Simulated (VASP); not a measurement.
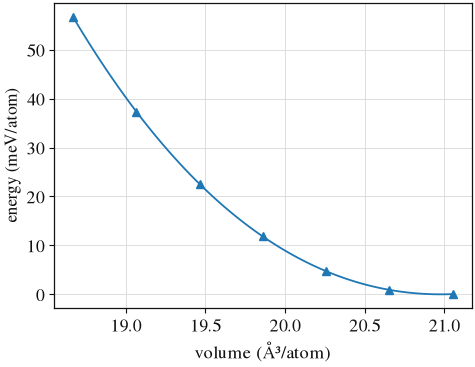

Caption: Energy against volume for ScAg, space group Pm-3m (No. 221).

A third-order Birch–Murnaghan fit gives V0 = 20.98 Å³/atom, B0 = 57.5 GPa and B′ = 4.6. The energy falls from 56.67 meV/atom at volume 18.67 Å³/atom to 0.05 meV/atom at 21.05 Å³/atom.

Computed with VASP 6.6.1: plane-wave DFT, no spin polarisation; energies at scaled volumes of the given cell, shape and fractions fixed, counted from the fit's minimum, third-order Birch-Murnaghan fit. Level: revPBE with D3.

- k mesh: 8×8×8
- occupations: Methfessel–Paxton
- smearing width: 0.1 eV
- potentials: VASP PAW PBE potentials, recommended
- wave cutoff: 520 eV

Cell as given: a = 3.412 Å, b = 3.412 Å, c = 3.412 Å, α = 90.00°, β = 90.00°, γ = 90.00°; 2 atoms.

Limits of the calculation: the fit and the printed pressures don't fully agree, or the minimum lies near the end of the range.

The revPBE+D3 equation of state behind this (2 atoms in its input) took 3 min on one MPI rank of Intel Xeon Platinum 8488C (Sapphire Rapids). The host was shared with other jobs.
